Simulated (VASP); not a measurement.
# Geometry relaxation, with input and output: Pm (part 3 of 3)

The same run, continued: Pm (Fm-3m, 1 atom in the cell); Kohn-Sham DFT of a periodic cell, PBE, VASP PAW PBE potentials, recommended, spin-polarised (VASP 6.6.1); cutoff 600 eV, 7×7×7 k-mesh, fermi-dirac of 0.05 eV, collinear spins. The structure derives from a Materials Project entry. It belongs to a series of runs on one base structure; here: soc = False.

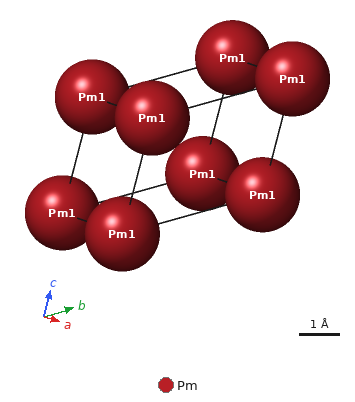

**Figure 1.** The geometry at step 5 of the log (spheres-only view of the cell of the calculation, seen slightly off an axis; atoms are numbered from 1 in the order of the input).

## Parts of OUTCAR, continued
```
--------------------------------------- Ionic step        9  -------------------------------------------

 number of electron      14.9999999 magnetization       5.5266404

------------------------ aborting loop because EDIFF is reached ----------------------------------------

  FORCE on cell =-STRESS in cart. coord.  units (eV):
  Direction    XX          YY          ZZ          XY          YZ          ZX
  --------------------------------------------------------------------------------------
  -------------------------------------------------------------------------------------
  Total       -0.0302337     -0.0302337     -0.0302337      0.0000000      0.0000000     -0.0000000
  in kB       -1.3328801     -1.3328801     -1.3328801      0.0000000      0.0000000     -0.0000000
  external PRESSURE =      -1.3328801 kB  Pullay stress =       0.0000000 kB

 VOLUME and BASIS-vectors are now :
 -----------------------------------------------------------------------------
  energy-cutoff  :      600.00
  volume of cell :       36.34
      direct lattice vectors                 reciprocal lattice vectors
    -0.000000000  2.629019204  2.629019204    -0.190184993  0.190184993  0.190184993
     2.629019204  0.000000000  2.629019204     0.190184993 -0.190184993  0.190184993
     2.629019204  2.629019204 -0.000000000     0.190184993  0.190184993 -0.190184993

 POSITION                                       TOTAL-FORCE (eV/Angst)
 -----------------------------------------------------------------------------------
      2.62902      2.62902      5.25804        -0.000000      0.000000      0.000000
 -----------------------------------------------------------------------------------
    total drift:                                0.000000      0.000000      0.000000

  FREE ENERGIE OF THE ION-ELECTRON SYSTEM (eV)
  ---------------------------------------------------
  free  energy   TOTEN  =        -7.7587040142 eV

  energy  without entropy=       -7.6962735247  energy(sigma->0) =       -7.72748877

--------------------------------------- Ionic step       10  -------------------------------------------

 number of electron      15.0000000 magnetization       5.5230583

 Free energy of the ion-electron system (eV)
  ---------------------------------------------------
  ext. energy  EPLUGINS =         0.00000000
  ---------------------------------------------------
  free energy    TOTEN  =        -7.75867321 eV

  energy without entropy =       -7.69626906  energy(sigma->0) =       -7.72747114

 E-fermi :   5.4584     XC(G=0):  -9.5375     alpha+bet :-12.2787

 val. band max:        5.4505260775   @ k =   0.2857   0.0000   0.0000
 cond. band min:       5.4655790270   @ k =   0.2857   0.2857   0.0000
 fundamental gap:      0.0150529495
 Fermi energy:         5.4584225590

 spin component 1

 k-point     1 :       0.0000    0.0000    0.0000
  band No.  band energies     occupation
      1     -33.2748      1.00000
      2     -13.2599      1.00000
      3     -13.2599      1.00000
      4     -13.2599      1.00000
      5       1.1273      1.00000
      6       5.1146      0.99897
      7       5.1146      0.99897
      8       5.1146      0.99897
      9       5.3587      0.88013
     10       5.3587      0.88013
     11       5.3589      0.87979
     12       5.3741      0.84388
     13       7.0828      0.00000

 k-point     2 :       0.1429    0.0000    0.0000
  band No.  band energies     occupation
      1     -33.2576      1.00000
      2     -13.4422      1.00000
      3     -13.2822      1.00000
      4     -13.2822      1.00000
      5       1.6585      1.00000
      6       5.0446      0.99975
      7       5.0447      0.99975
      8       5.1162      0.99894
      9       5.3081      0.95289
     10       5.3332      0.92446
     11       5.3813      0.82389
     12       5.3814      0.82359
     13       6.7774      0.00000

 k-point     3 :       0.2857    0.0000    0.0000
  band No.  band energies     occupation
      1     -33.2186      1.00000
      2     -13.8277      1.00000
      3     -13.3317      1.00000
      4     -13.3317      1.00000
      5       2.7922      1.00000
      6       4.9412      0.99997
      7       4.9412      0.99997
      8       5.1197      0.99886
      9       5.2682      0.97822
     10       5.2986      0.96073
     11       5.4504      0.53989
     12       5.4505      0.53940
     13       6.4626      0.00000

 k-point     4 :       0.4286    0.0000    0.0000
  band No.  band energies     occupation
      1     -33.1870      1.00000
      2     -14.1164      1.00000
      3     -13.3707      1.00000
      4     -13.3707      1.00000
      5       3.3526      1.00000
      6       4.8865      0.99999
      7       4.8865      0.99999
      8       5.1225      0.99879
      9       5.2090      0.99323
     10       5.5371      0.17177
     11       5.5372      0.17149
     12       5.6119      0.04437
     13       6.8084      0.00000

 k-point     5 :       0.1429    0.1429    0.0000
  band No.  band energies     occupation
      1     -33.2519      1.00000
      2     -13.4378      1.00000
      3     -13.3216      1.00000
      4     -13.3216      1.00000
      5       1.8377      1.00000
      6       5.0465      0.99974
      7       5.0465      0.99974
      8       5.0648      0.99962
      9       5.2565      0.98268
     10       5.3146      0.94671
     11       5.3914      0.79252
     12       5.3914      0.79252
     13       6.5567      0.00000

 [... the levels of 14 k-points are left out ...]

 k-point    20 :      -0.2857    0.4286    0.1429
  band No.  band energies     occupation
      1     -33.1542      1.00000
      2     -13.8832      1.00000
      3     -13.8297      1.00000
      4     -13.5470      1.00000
      5       4.5282      1.00000
      6       4.8251      1.00000
      7       4.8696      0.99999
      8       4.8805      0.99999
      9       5.1812      0.99611
     10       5.3285      0.93078
     11       5.6282      0.03246
     12       5.7398      0.00358
     13       5.8011      0.00105
 Fermi energy:         5.4584225590

 spin component 2

 k-point     1 :       0.0000    0.0000    0.0000
  band No.  band energies     occupation
      1     -31.0484      1.00000
      2     -11.5375      1.00000
      3     -11.5375      1.00000
      4     -11.5375      1.00000
      5       2.3454      1.00000
      6       7.7896      0.00000
      7       8.2264      0.00000
      8       8.2264      0.00000
      9       8.2264      0.00000
     10       8.2798      0.00000
     11       8.2798      0.00000
     12       8.2798      0.00000
     13       9.0601      0.00000

 k-point     2 :       0.1429    0.0000    0.0000
  band No.  band energies     occupation
      1     -31.0289      1.00000
      2     -11.7378      1.00000
      3     -11.5614      1.00000
      4     -11.5614      1.00000
      5       2.8907      1.00000
      6       7.3673      0.00000
      7       8.1397      0.00000
      8       8.1962      0.00000
      9       8.1962      0.00000
     10       8.3967      0.00000
     11       8.3967      0.00000
     12       8.4473      0.00000
     13       9.0624      0.00000

 k-point     3 :       0.2857    0.0000    0.0000
  band No.  band energies     occupation
      1     -30.9846      1.00000
      2     -12.1588      1.00000
      3     -11.6144      1.00000
      4     -11.6144      1.00000
      5       4.0519      1.00000
      6       7.0475      0.00000
      7       8.0023      0.00000
      8       8.1281      0.00000
      9       8.1282      0.00000
     10       8.4967      0.00000
     11       8.4967      0.00000
     12       8.5565      0.00000
     13       8.9462      0.00000

 k-point     4 :       0.4286    0.0000    0.0000
  band No.  band energies     occupation
      1     -30.9486      1.00000
      2     -12.4723      1.00000
      3     -11.6562      1.00000
      4     -11.6562      1.00000
      5       4.6370      1.00000
      6       7.5151      0.00000
      7       7.9606      0.00000
      8       8.0138      0.00000
      9       8.0138      0.00000
     10       8.4857      0.00000
     11       8.4857      0.00000
     12       8.7144      0.00000
     13       8.7466      0.00000

 k-point     5 :       0.1429    0.1429    0.0000
  band No.  band energies     occupation
      1     -31.0224      1.00000
      2     -11.7321      1.00000
      3     -11.6048      1.00000
      4     -11.6048      1.00000
      5       3.0696      1.00000
      6       7.1584      0.00000
      7       8.0241      0.00000
      8       8.2360      0.00000
      9       8.2360      0.00000
     10       8.3543      0.00000
     11       8.5013      0.00000
     12       8.5013      0.00000
     13       8.9556      0.00000

 [... the levels of 14 k-points are left out ...]

 k-point    20 :      -0.2857    0.4286    0.1429
  band No.  band energies     occupation
      1     -30.9115      1.00000
      2     -12.2135      1.00000
      3     -12.1579      1.00000
      4     -11.8505      1.00000
      5       5.5526      0.13189
      6       6.5482      0.00000
      7       7.3465      0.00000
      8       8.2057      0.00000
      9       8.3808      0.00000
     10       8.5442      0.00000
     11       8.5735      0.00000
     12       8.6162      0.00000
     13       8.6901      0.00000

------------------------ aborting loop because EDIFF is reached ----------------------------------------

  FORCE on cell =-STRESS in cart. coord.  units (eV):
  Direction    XX          YY          ZZ          XY          YZ          ZX
  --------------------------------------------------------------------------------------
  -------------------------------------------------------------------------------------
  Total       -0.0055874     -0.0055874     -0.0055874      0.0000000      0.0000000      0.0000000
  in kB       -0.2468148     -0.2468148     -0.2468148      0.0000000      0.0000000      0.0000000
  external PRESSURE =      -0.2468148 kB  Pullay stress =       0.0000000 kB

 VOLUME and BASIS-vectors are now :
 -----------------------------------------------------------------------------
  energy-cutoff  :      600.00
  volume of cell :       36.27
      direct lattice vectors                 reciprocal lattice vectors
    -0.000000000  2.627286707  2.627286707    -0.190310406  0.190310406  0.190310406
     2.627286707  0.000000000  2.627286707     0.190310406 -0.190310406  0.190310406
     2.627286707  2.627286707 -0.000000000     0.190310406  0.190310406 -0.190310406

 POSITION                                       TOTAL-FORCE (eV/Angst)
 -----------------------------------------------------------------------------------
      0.00000      0.00000     -0.00000         0.000000     -0.000000      0.000000
 -----------------------------------------------------------------------------------
    total drift:                                0.000000      0.000000      0.000000

  FREE ENERGIE OF THE ION-ELECTRON SYSTEM (eV)
  ---------------------------------------------------
  free  energy   TOTEN  =        -7.7586732132 eV

  energy  without entropy=       -7.6962690635  energy(sigma->0) =       -7.72747114

 reached required accuracy - stopping structural energy minimisation

 total charge

# of ion       s       p       d       f       tot
--------------------------------------------------
    1        2.049   5.492   0.456   4.406  12.403

 magnetization (x)

# of ion       s       p       d       f       tot
--------------------------------------------------
    1       -0.002   0.039   0.254   4.398   4.689
```

## CONTCAR
```
Pm
   1.00000000000000
    -0.0000000000000000    2.6272867074855397    2.6272867074855397
     2.6272867074855397    0.0000000000000001    2.6272867074855397
     2.6272867074855397    2.6272867074855397   -0.0000000000000001
  Pm
     1
Direct
     0.0000000000000000    0.0000000000000000    0.0000000000000000

  0.00000000E+00  0.00000000E+00  0.00000000E+00
```

## Trajectory as extended XYZ (Å, eV, eV/Å), 10 frames, from step=0 to step=9
```
1
Lattice="0.0000 2.5842 2.5842 2.5842 0.0000 2.5842 2.5842 2.5842 0.0000" Properties=species:S:1:pos:R:3:forces:R:3 step=0 energy=-7.75314
Pm    0.0000    0.0000    0.0000    0.0000   0.0000   0.0000
1
Lattice="-0.0000 2.5972 2.5972 2.5972 0.0000 2.5972 2.5972 2.5972 -0.0000" Properties=species:S:1:pos:R:3:forces:R:3 step=1 energy=-7.75577
Pm    2.5972    2.5972    5.1943    0.0000   0.0000   0.0000
1
Lattice="-0.0000 2.6361 2.6361 2.6361 0.0000 2.6361 2.6361 2.6361 -0.0000" Properties=species:S:1:pos:R:3:forces:R:3 step=2 energy=-7.75867
Pm    0.0000    0.0000    0.0000    0.0000   0.0000   0.0000
1
Lattice="-0.0000 2.6321 2.6321 2.6321 0.0000 2.6321 2.6321 2.6321 -0.0000" Properties=species:S:1:pos:R:3:forces:R:3 step=3 energy=-7.75872
Pm    0.0000    0.0000    0.0000    0.0000   0.0000   0.0000
1
Lattice="-0.0000 2.6351 2.6351 2.6351 0.0000 2.6351 2.6351 2.6351 -0.0000" Properties=species:S:1:pos:R:3:forces:R:3 step=4 energy=-7.75869
Pm    0.0000    0.0000    0.0000    0.0000   0.0000   0.0000
1
Lattice="-0.0000 2.6336 2.6336 2.6336 0.0000 2.6336 2.6336 2.6336 -0.0000" Properties=species:S:1:pos:R:3:forces:R:3 step=5 energy=-7.75871
Pm    0.0000    0.0000    0.0000    0.0000   0.0000   0.0000
1
Lattice="-0.0000 2.6256 2.6256 2.6256 0.0000 2.6256 2.6256 2.6256 -0.0000" Properties=species:S:1:pos:R:3:forces:R:3 step=6 energy=-7.75863
Pm    2.6256    2.6256    5.2511    0.0000   0.0000   0.0000
1
Lattice="-0.0000 2.6307 2.6307 2.6307 0.0000 2.6307 2.6307 2.6307 -0.0000" Properties=species:S:1:pos:R:3:forces:R:3 step=7 energy=-7.75872
Pm    0.0000    0.0000    0.0000    0.0000   0.0000   0.0000
1
Lattice="-0.0000 2.6290 2.6290 2.6290 0.0000 2.6290 2.6290 2.6290 -0.0000" Properties=species:S:1:pos:R:3:forces:R:3 step=8 energy=-7.75870
Pm    2.6290    2.6290    5.2580    0.0000   0.0000   0.0000
1
Lattice="-0.0000 2.6273 2.6273 2.6273 0.0000 2.6273 2.6273 2.6273 -0.0000" Properties=species:S:1:pos:R:3:forces:R:3 step=9 energy=-7.75867
Pm    0.0000    0.0000    0.0000    0.0000   0.0000   0.0000
```

The run was set up as follows.

## INCAR
```
PREC = Accurate
ENCUT = 600
EDIFF = 1E-6
ISMEAR = -1
SIGMA = 0.05
LREAL = F
LASPH = T
NELM = 100
ALGO = Normal
ISIF = 3
LWAVE = F
LCHARG = F
ISPIN = 2
MAGMOM = 4
LORBIT = 11
LMAXMIX = 6
GGA = PE
IBRION = 2
NSW = 60
EDIFFG = -0.01
```

## KPOINTS
```
Automatic mesh
0
Gamma
  7 7 7
```

## POSCAR
```
Pm
1.0
    0.0000000000      2.5841748100      2.5841748100
    2.5841748100      0.0000000000      2.5841748100
    2.5841748100      2.5841748100      0.0000000000
Pm
1
Direct
    0.0000000000      0.0000000000      0.0000000000
```

Launched with:
```bash
cat potpaw_PBE.64/Pm/POTCAR > POTCAR
mpirun -np 1 vasp_std > vasp.out
```

## Key numbers

- outcome: converged
- space group (tolerance 0.01 Å): Fm-3m (225)
- electrons treated: 15
- free energy: −7.7587 eV
- Fermi energy: 5.458 eV
- gap on the k-point mesh: none (metallic)
- net moment of the cell: 5.52 μB
- pressure: −0.02 GPa
- final volume: 36.27 Å³
- largest force (length of the vector) at the end: under 0.001 eV/Å
- final cell: a = 3.716 Å, b = 3.716 Å, c = 3.716 Å, α = 60.00°, β = 60.00°, γ = 60.00°
- hardware: 1 thread of Intel Xeon (Sapphire Rapids), 256 GiB of memory available, shared host
- wall time: 4.1 min
- peak memory: 0.2 GiB

## Remarks

The volume changed by more than 5 % on the plane waves of the start, so the result carries a basis error; a second relaxation from the end is advised.
